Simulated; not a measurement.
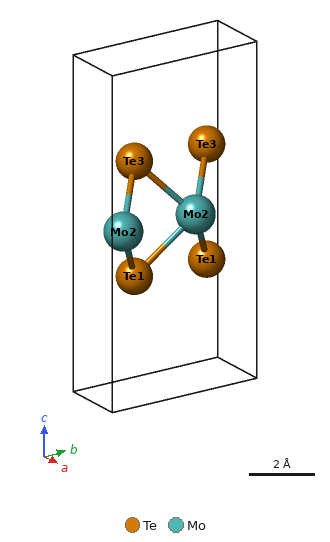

The input geometry of run 1 (ball-and-stick view of the 1 × 2 repeat of the cell, with the vacuum cut short, seen slightly off an axis; atoms are numbered from 1 in the order of the input). An atom can appear more than once, as a periodic image.

**MoTe2: one change and its effect**

System: MoTe2 (slab, 3 atoms in the cell).
Method of run 1: DFT PBE+D3(BJ), scalar-relativistic, plane waves, PAW, PAW set soft_1, no spin polarisation.

The structure derives from an entry of the Crystallography Open Database. Text and figures count atoms from 1; the logs count them from 0 in places.

## The input, run 1
```yaml
crystal:
  lattice:
    - [3.5038817003, 0.0, 0.0]
    - [-1.7519408501, 3.0344505643, 0.0]
    - [0.0, 0.0, 24.767719909]
  atoms:
    - { symbol: Te, position: [0.3333333333, 0.6666666667, 0.1816881011] }
    - { symbol: Mo, position: [0.6666666667, 0.3333333333, 0.2550468917] }
    - { symbol: Te, position: [0.3333333333, 0.6666666667, 0.3284056823] }
basis:
  ecutwfc: 420
kpoints:
  mp_grid: { grid: [9, 9, 1] }
hamiltonian:
  xc: pbe
  pseudopotentials: { kind: paw, paw: { folder: soft_1 } }
  dispersion: d3bj
scf:
  occupations: { method: gaussian, width: 0.05 }
output:
  forces: true
  eigenvalues: true
efield:
  axis: 3
  dipole_correction: true
  ramp_width: 0.04
```

Command:
```bash
dft run input.yaml --threads 1 --pin off --max-ram 3072MiB --backend cpu --events-out ev --progress --plain --runs-dir out
```

Hardware: 1 thread of Intel Xeon (Sapphire Rapids), 16 GiB of memory available, shared host.

## Output, shortened to warnings, some set-up lines, iterations and results (run 1)
```
Basis set: ecut = 420 eV, 5141 PW (Γ), exchange–correlation on 48×48×360 points (8 copies of the dense FFT grid, shifted against one another)
Symmetry: 6 space group operations
k-points: 12 of 81 (time reversal used)
Initial density: superposition of atomic densities (neutral atoms: chi_scale 0, normalization atom)
[...]
SCF iter   1: F=—  HF=-18918.787464 eV  |F-HF|=—  |Δ(HF+E_count)|=         —  Δρ=2.60e-2  dr2=2.43e0  ethr=3.10e-3  p=-0.000 e·Å  D=-1.30e-8 V/Å  ΔV_dip=0.00 eV  …
SCF iter   2: F=—  HF=-18918.653026 eV  |F-HF|=—  |Δ(HF+E_count)|=   1.34e-1  Δρ=2.42e-2  dr2=4.33e0  ethr=3.10e-3  p=-0.000 e·Å  D=-1.32e-4 V/Å  ΔV_dip=0.00 eV  …
SCF iter   3: F=—  HF=-18918.495598 eV  |F-HF|=—  |Δ(HF+E_count)|=   1.57e-1  Δρ=1.82e-2  dr2=3.07e0  ethr=3.10e-3  p=0.000 e·Å  D=2.15e-4 V/Å  ΔV_dip=-0.01 eV  …
SCF iter   4: F=—  HF=-18918.200991 eV  |F-HF|=—  |Δ(HF+E_count)|=   2.95e-1  Δρ=8.99e-3  dr2=5.46e-1  ethr=3.10e-3  p=-0.000 e·Å  D=-7.42e-5 V/Å  ΔV_dip=0.00 eV  …
SCF iter   5: F=—  HF=-18918.143525 eV  |F-HF|=—  |Δ(HF+E_count)|=   5.75e-2  Δρ=1.38e-3  dr2=1.01e-2  ethr=1.19e-3  p=0.003 e·Å  D=2.06e-3 V/Å  ΔV_dip=-0.05 eV  …
SCF iter   6: F=—  HF=-18918.148963 eV  |F-HF|=—  |Δ(HF+E_count)|=   5.44e-3  Δρ=1.21e-3  dr2=6.50e-2  ethr=2.19e-5  p=-0.017 e·Å  D=-1.19e-2 V/Å  ΔV_dip=0.30 eV  …
SCF iter   7: F=—  HF=-18918.142829 eV  |F-HF|=—  |Δ(HF+E_count)|=   6.13e-3  Δρ=2.14e-4  dr2=6.59e-4  ethr=2.19e-5  p=-0.002 e·Å  D=-1.20e-3 V/Å  ΔV_dip=0.03 eV  …
SCF iter   8: F=—  HF=-18918.142780 eV  |F-HF|=—  |Δ(HF+E_count)|=   4.93e-5  Δρ=6.19e-5  dr2=2.90e-5  ethr=1.43e-6  p=-0.000 e·Å  D=-1.27e-4 V/Å  ΔV_dip=0.00 eV  …
SCF iter   9: F=—  HF=-18918.142799 eV  |F-HF|=—  |Δ(HF+E_count)|=   1.87e-5  Δρ=1.31e-5  dr2=1.01e-6  ethr=6.29e-8  p=-0.000 e·Å  D=-6.95e-5 V/Å  ΔV_dip=0.00 eV  …
SCF iter  10: F=-18918.142799 eV  HF=-18918.142799 eV  |F-HF|=6.63e-8  |Δ(HF+E_count)|=   1.19e-7  Δρ=4.37e-6  dr2=8.58e-8  ethr=2.17e-10  p=0.000 e·Å  D=1.76e-5 V/Å  …
SCF 1 converged in 10 iterations: F = -18918.142799 eV  dr2 = 8.58e-8
SCF converged after 10 iterations
Free energy (F): -18918.142799 eV
Harris-Foulkes:  -18918.142799 eV  (|F-HF|=6.63e-8)
Internal energy: -18918.142799 eV  (E = F + TS)
E sigma→0 (E₀):  -18918.142799 eV
Fermi energy:    0.646799 eV
Dipole field:    D = -0.000036 V/Å  (p = -0.000053 e·Å, saw-weighted, corrected)
Work function:   Φ+ = 4.2305 eV   Φ− = 4.2296 eV
Levels:          The Fermi level and band energies are counted from a zero that moves with the ramp; work functions are not
--- Per-component energies (eV) ---
  E_band       = -1135.391487
  E_kinetic    = 767.818564
  E_local      = -48660.603885  (includes V_loc(G=0)·N_el)
  E_nonlocal   = 282.606285
  E_hartree    = 23926.428242
  E_xc         = -420.928532
  E_vxc        = -423.344498  (∫ρ·V_xc dr)
  E_paw        = -12556.337182  (= ΣΔE_a)
  E_vpaw       = -954.720947  (= ΣTr[D̂ρ^β])
  E_aug_tail   = 0.000233  (compensation charges beyond the density's cutoff)
  E_efield     = 0.000000  (sawtooth field / dipole correction)
  E_vefield    = 0.000000  (∫n·V_field dr)
  E_ewald      = 17744.076138
  E_disp       = -1.202662  (pairwise vdW)
  E_smearing   = -0.000000  (= −TS)
  E_closure    = -0.000000  (closes the sum)
  Σ components = -18918.142799   (vs F -18918.142799, Δ=0.00e0)
--- Forces (eV/Å), atoms counted from 1 ---
  atom   1  Te     0.00000000     0.00000000    -0.00022751
  atom   2  Mo    -0.00000000    -0.00000000    -0.00002017
  atom   3  Te     0.00000000     0.00000000     0.00027356
  max |Σ_I F_I| component: 2.59e-5 eV/Å
```

For run 2 the input was changed thus:
```diff
+  mixing: { algorithm: anderson, beta: 0.005, ndim: 1 }
+  max_iter: 50
```

What does this change do to the results?

Both reach the same energy, so the change doesn't alter the result. The SCF takes 38 iterations against 10. On the same kind of shared host run 2 took about 4.6 times as long.

## Output, shortened to warnings, some set-up lines, iterations and results (run 2)
```
Basis set: ecut = 420 eV, 5141 PW (Γ), exchange–correlation on 48×48×360 points (8 copies of the dense FFT grid, shifted against one another)
Symmetry: 6 space group operations
k-points: 12 of 81 (time reversal used)
Initial density: superposition of atomic densities (neutral atoms: chi_scale 0, normalization atom)
[...]
SCF iter   1: F=—  HF=-18918.787464 eV  |F-HF|=—  |Δ(HF+E_count)|=         —  Δρ=2.60e-2  dr2=2.43e0  ethr=3.10e-3  p=-0.000 e·Å  D=-1.30e-8 V/Å  ΔV_dip=0.00 eV  …
SCF iter   2: F=—  HF=-18918.773583 eV  |F-HF|=—  |Δ(HF+E_count)|=   1.39e-2  Δρ=2.58e-2  dr2=2.39e0  ethr=3.10e-3  p=-0.000 e·Å  D=-5.43e-7 V/Å  ΔV_dip=0.00 eV  …
SCF iter   3: F=—  HF=-18918.761140 eV  |F-HF|=—  |Δ(HF+E_count)|=   1.24e-2  Δρ=2.55e-2  dr2=2.34e0  ethr=3.10e-3  p=-0.000 e·Å  D=-4.90e-7 V/Å  ΔV_dip=0.00 eV  …
SCF iter   4: F=—  HF=-18918.749301 eV  |F-HF|=—  |Δ(HF+E_count)|=   1.18e-2  Δρ=2.53e-2  dr2=2.29e0  ethr=3.10e-3  p=-0.000 e·Å  D=-4.52e-7 V/Å  ΔV_dip=0.00 eV  …
SCF iter   5: F=—  HF=-18918.738052 eV  |F-HF|=—  |Δ(HF+E_count)|=   1.12e-2  Δρ=2.50e-2  dr2=2.24e0  ethr=3.10e-3  p=-0.000 e·Å  D=-4.32e-7 V/Å  ΔV_dip=0.00 eV  …
[... 29 lines ...]
SCF iter  35: F=—  HF=-18918.142812 eV  |F-HF|=—  |Δ(HF+E_count)|=   5.91e-4  Δρ=6.76e-5  dr2=5.56e-5  ethr=2.17e-6  p=-0.000 e·Å  D=-8.72e-6 V/Å  ΔV_dip=0.00 eV  …
SCF iter  36: F=—  HF=-18918.142800 eV  |F-HF|=—  |Δ(HF+E_count)|=   1.19e-5  Δρ=2.78e-5  dr2=3.06e-6  ethr=1.21e-7  p=0.000 e·Å  D=2.48e-5 V/Å  ΔV_dip=-0.00 eV  …
SCF iter  37: F=-18918.142799 eV  HF=-18918.142799 eV  |F-HF|=6.15e-8  |Δ(HF+E_count)|=   8.17e-7  Δρ=3.83e-6  dr2=7.22e-8  ethr=2.17e-10  p=-0.000 e·Å  D=-9.44e-7 V/Å  …
SCF iter  38: F=-18918.142799 eV  HF=-18918.142799 eV  |F-HF|=6.16e-8  |Δ(HF+E_count)|=  7.28e-12  Δρ=3.83e-6  dr2=7.24e-8  ethr=1.57e-10  p=-0.000 e·Å  D=-9.11e-7 V/Å  …
SCF 1 converged in 38 iterations: F = -18918.142799 eV  dr2 = 7.24e-8
SCF converged after 38 iterations
Free energy (F): -18918.142799 eV
Harris-Foulkes:  -18918.142799 eV  (|F-HF|=6.16e-8)
Internal energy: -18918.142799 eV  (E = F + TS)
E sigma→0 (E₀):  -18918.142799 eV
Fermi energy:    0.646682 eV
Dipole field:    D = 0.000012 V/Å  (p = 0.000018 e·Å, saw-weighted, corrected)
Work function:   Φ+ = 4.2299 eV   Φ− = 4.2302 eV
Levels:          The Fermi level and band energies are counted from a zero that moves with the ramp; work functions are not
--- Per-component energies (eV) ---
  E_band       = -1135.396035
  E_kinetic    = 767.817602
  E_local      = -48660.615671  (includes V_loc(G=0)·N_el)
  E_nonlocal   = 282.604905
  E_hartree    = 23926.441686
  E_xc         = -420.928642
  E_vxc        = -423.344646  (∫ρ·V_xc dr)
  E_paw        = -12556.336388  (= ΣΔE_a)
  E_vpaw       = -954.720697  (= ΣTr[D̂ρ^β])
  E_aug_tail   = 0.000233  (compensation charges beyond the density's cutoff)
  E_efield     = 0.000000  (sawtooth field / dipole correction)
  E_vefield    = 0.000000  (∫n·V_field dr)
  E_ewald      = 17744.076138
  E_disp       = -1.202662  (pairwise vdW)
  E_smearing   = -0.000000  (= −TS)
  E_closure    = -0.000000  (closes the sum)
  Σ components = -18918.142799   (vs F -18918.142799, Δ=0.00e0)
--- Forces (eV/Å), atoms counted from 1 ---
  atom   1  Te     0.00000000     0.00000000    -0.00032177
  atom   2  Mo     0.00000000    -0.00000000    -0.00001534
  atom   3  Te     0.00000000     0.00000000     0.00032831
  max |Σ_I F_I| component: 8.80e-6 eV/Å
```

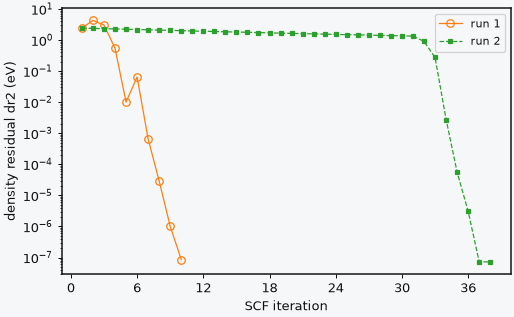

Convergence of the two runs: density residual dr2 against the SCF iteration. Run 1 takes 10 iterations in all, and run 2 takes 38.

## The two runs side by side

| quantity | run 1 | run 2 |
| --- | --- | --- |
| outcome | converged | converged |
| free energy per atom (eV) | −6306.0476 | −6306.0476 |
| gap on the mesh (eV) | 1.19 | 1.19 |
| work function (eV) | 4.23 | – |
| largest force (eV/Å) | 0.000 | 0.000 |
| SCF iterations | 10 | 38 |
| irreducible k-points | 12 | 12 |
| plane waves at Γ | 5141 | 5141 |
| wall time (shared host) | 6.6 s | 30 s |

For run 2: The input was spoiled on purpose: mixing far too weak (`scf.mixing`). It hardly changed the energy here: the run converged to that of the sound run within 1 meV per atom.
